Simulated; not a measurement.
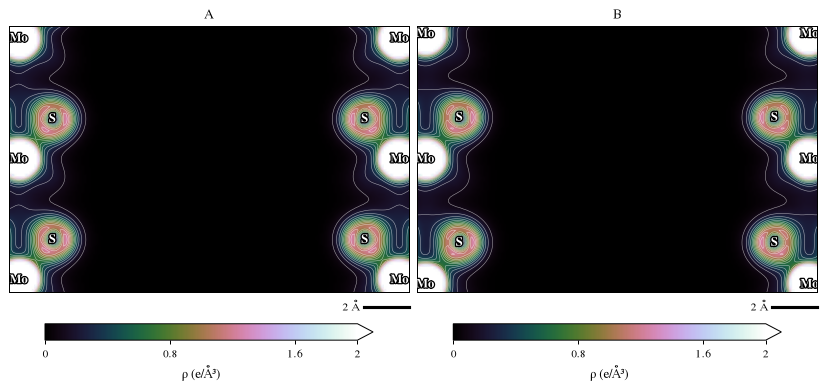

MoS$_{2}$. The valence pseudo-density of two cells that differ in size and shape, on the (110) plane of each (indices in the axes of the calculation cell), at one length scale and on one colour scale: B has 49.7 Å³ an atom and A 45.9.

Method: DFT LDA+D3(BJ), scalar-relativistic, plane waves, PAW.

The density is the valence pseudo-density of a PAW calculation; it isn't the true density close to the nuclei.

The larger cell:

```cif
data_structure
_symmetry_space_group_name_H-M 'P 1'
_symmetry_Int_Tables_number 1
_cell_length_a 3.1875
_cell_length_b 3.1875
_cell_length_c 16.9413
_cell_angle_alpha 90.000
_cell_angle_beta 90.000
_cell_angle_gamma 120.000
_cell_volume 149.07
loop_
_atom_site_label
_atom_site_type_symbol
_atom_site_fract_x
_atom_site_fract_y
_atom_site_fract_z
_atom_site_occupancy
Mo1 Mo 0.00000 0.00000 0.00000 1
S1 S 0.33333 0.66667 0.08992 1
S2 S 0.33333 0.66667 0.91008 1
```

The smaller cell: a = 3.076 Å, b = 3.076 Å, c = 16.792 Å, α = 90.00°, β = 90.00°, γ = 120.00°.

Q: What does the compression do to the bonding and the properties?

A: From the larger cell to the smaller, the shortest Mo–S contact goes from 2.39 to 2.33 Å, and the density at its midpoint from 0.63 to 0.69 e/Å³; the pressure goes from −2.0 to 2.8 GPa; the Kohn–Sham gap goes from 1.4 eV to 1.9 eV.

PAW datasets: the set soft_1.

Run times: of two timed runs behind this (LDA+D3(BJ) single point; inputs of 3 atoms), the shorter needed 22 s of wall time and the longer 23 s, on one thread of Arm Neoverse N1. Launch command: `dft run input.yaml --threads 1 --pin off --max-ram 2048MiB --backend cpu --events-out ev --progress --plain --runs-dir out`. The hosts were shared with other jobs. The program was a development build.
